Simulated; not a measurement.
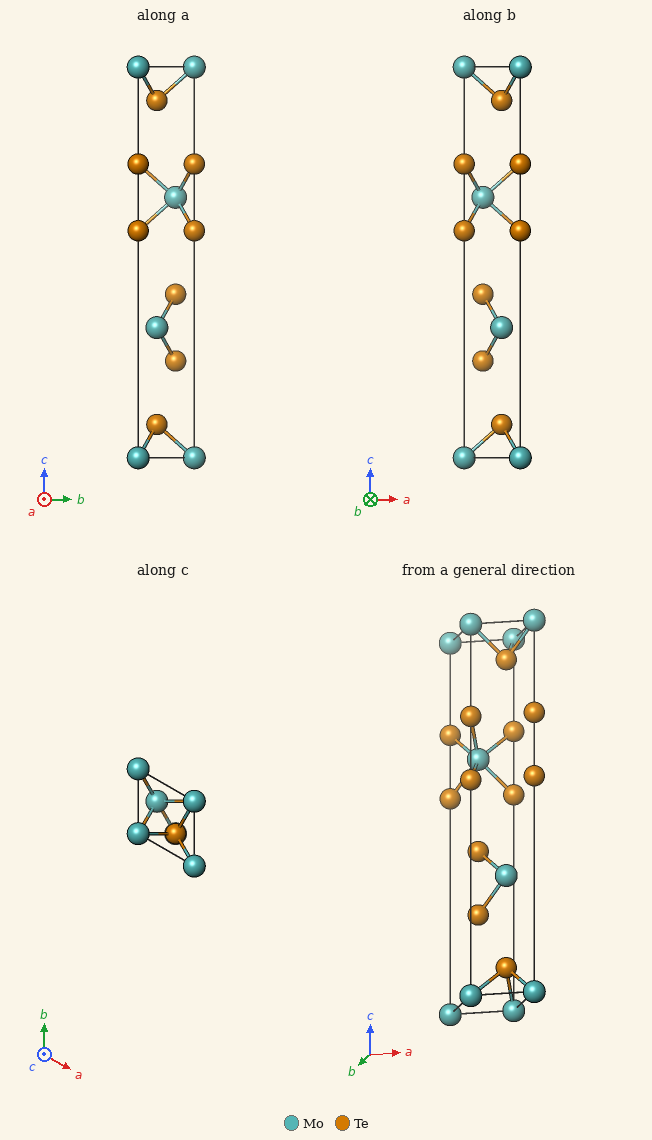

The crystal in a ball-and-stick representation, seen along the a axis, along the b axis, along the c axis and from a general direction. The lines enclose the conventional unit cell; boundary atoms appear with their images.

**Count the atoms and give the formula.**

Te2Mo. The cell holds 6 Te, 3 Mo, counting shared atoms by their share.

**Which atoms are bonded to Mo?**

Each Mo has six Te in a trigonal prismatic arrangement.

**What extended units do the bonds make?**

The contacts within bonding distance build Te2Mo layers parallel to (001).

Provenance: a structure listed in the Materials Project, with elements exchanged, so it need not be a known form of the compound. Earlier steps of the study, as a rule a relaxation of our own, may have changed the cell and positions, so they can lie some per cent off the listed ones. It was run through an electronic-structure code as a DFT input.

Run time: the run behind this (3 atoms in its input, 2 SCF iterations) needed 84 s of wall time on one thread of Intel Xeon at 2.5 GHz (Skylake/Cascade Lake), with a peak memory of 0.57 GiB. The host was shared, so the time is rough. The program was a development build.
